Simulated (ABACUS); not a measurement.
## W: 7 runs along one coordinate

System: W (Im-3m, 1 atom in the cell).
Method: Kohn-Sham DFT of a periodic cell, PBE, PseudoDojo NC SR 0.4.1 PBE standard, no spin polarisation (ABACUS 3.10.1).

The 7 runs differ only in the geometry, by an even scaling of the cell at fixed fractional positions. The structure derives from an entry of the Crystallography Open Database.

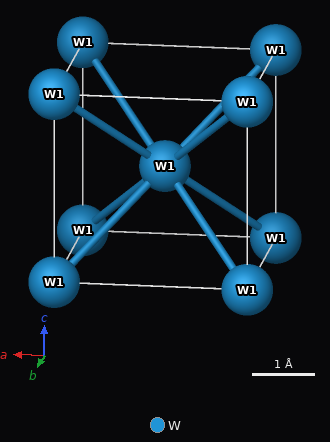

Figure 1. The structure of run 4 (ball-and-stick view of the cell 2 times as large as that of the calculation, set on its symmetry axes, seen at an oblique angle; atoms are numbered from 1 in the order of the input).

## The input of run 4
```
INPUT_PARAMETERS
suffix              W
calculation         scf
basis_type          lcao
pseudo_dir          ./
orbital_dir         ./
symmetry            1
dft_functional      pbe
ecutwfc             100
pseudo_rcut         10
nspin               1
nbands              11
ks_solver           genelpa
smearing_method     fd
smearing_sigma      0.00367493
scf_thr             1e-07
scf_nmax            100
mixing_type         broyden
mixing_beta         0.7
cal_force           1
cal_stress          1
out_mul             1
```

## File STRU of run 4
```
ATOMIC_SPECIES
W 183.8400 W.upf

NUMERICAL_ORBITAL
W_confined-atom_7au_3s2p2d1f.orb

LATTICE_CONSTANT
1.8897261246

LATTICE_VECTORS
-1.5823450000 1.5823450000 1.5823450000
1.5823450000 -1.5823450000 1.5823450000
1.5823450000 1.5823450000 -1.5823450000

ATOMIC_POSITIONS
Direct

W
0.0
1
0.0000000000 0.0000000000 0.0000000000 1 1 1
```

## File KPT of run 4
```
K_POINTS
0
Gamma
12 12 12 0 0 0
```

Command:
```bash
OMP_NUM_THREADS=1 mpirun -np 4 abacus > log
```

Run 2 differs from it as follows:
```diff
--1.5823450000 1.5823450000 1.5823450000
-1.5823450000 -1.5823450000 1.5823450000
-1.5823450000 1.5823450000 -1.5823450000
+-1.5609593379 1.5609593379 1.5609593379
+1.5609593379 -1.5609593379 1.5609593379
+1.5609593379 1.5609593379 -1.5609593379
```

## Results, with one run withheld

| run | volume per atom (Å³) | free energy per atom, from the lowest run given (meV) | pressure (GPa) |
| --- | --- | --- | --- |
| 1 | 14.897 | 116.89 | 30.36 |
| 2 | 15.214 | ? | ? |
| 3 | 15.531 | 29.52 | 14.31 |
| 4 | 15.848 | 8.19 | 7.36 |
| 5 | 16.165 | 0.00 | 1.02 |
| 6 | 16.482 | 3.73 | −4.73 |
| 7 | 16.798 | 18.39 | −9.96 |

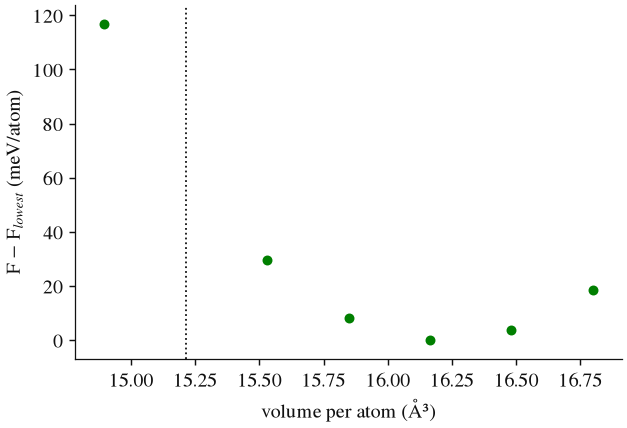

Figure 2. Free energy per atom of the runs given; the dotted line marks run 2.

Fit the runs given and predict run 2.

A cubic polynomial in V^(−2/3) (the Birch–Murnaghan form), fitted to the 6 runs given, misses them by at most 0.02 meV per atom. With x = V^(−2/3) − 0.15793 Å⁻², it reads F = 4.7404 + 5291.9 x + 1.4172e+06 x² − 1.2609e+06 x³ (meV per atom). At run 2 it gives 65.29 meV per atom, and the run itself gives 65.30. The slope of the fit gives a pressure −dF/dV of 21.95 GPa there, and the run prints 21.96 GPa. The fit has its minimum at 16.219 Å³ per atom, where V d²F/dV² gives 305 GPa: the bulk modulus at this level, since symmetry fixes the shape and the positions.

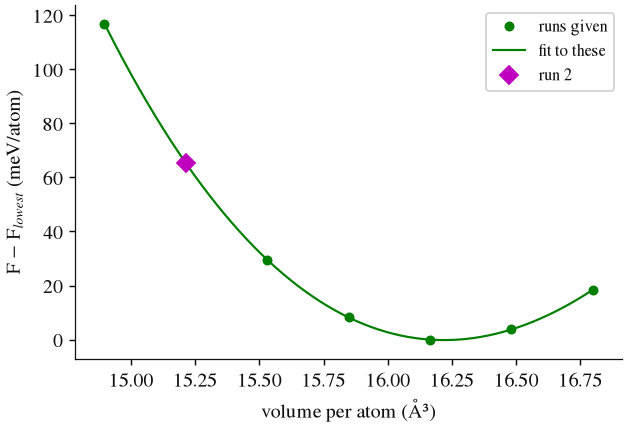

Figure 3. The fit and the withheld run.

## Some lines of the output (run 2)
```
[...]
                          Volume (Bohr^3) = 102.667
                             Volume (A^3) = 15.2137
 E_Fermi        1.7589224699         23.9313679308
 E_Fermi        1.7339014611         23.5909396418
 E_Fermi        1.7334956453         23.5854182341
 E_Fermi        1.7333396095         23.5832952578
 E_Fermi        1.7333440057         23.5833550712
 E_Fermi        1.7333426083         23.5833360593
 E_KS(sigma->0) -151.6956260930      -2063.9248765420
 E_Fermi        1.7333426887         23.5833371536
 final etot is -2063.9274204 eV
 EFERMI = 23.583337154 eV
 TOTAL-PRESSURE: 219.606166 KBAR
 !FINAL_ETOT_IS -2063.9274204160283261 eV
```

Notes: Points of doubt noted for this run: home made orbitals. Spin–orbit coupling is left out, which matters for W.

Wall times: PBE single point, 3.6 s; PBE equation of state (6 runs), 3.5 to 3.9 s each. They ran on 4 MPI ranks of AMD EPYC 7B13 (Zen 3). Each time covers all that its run computed. The hosts were shared, so the times are rough.
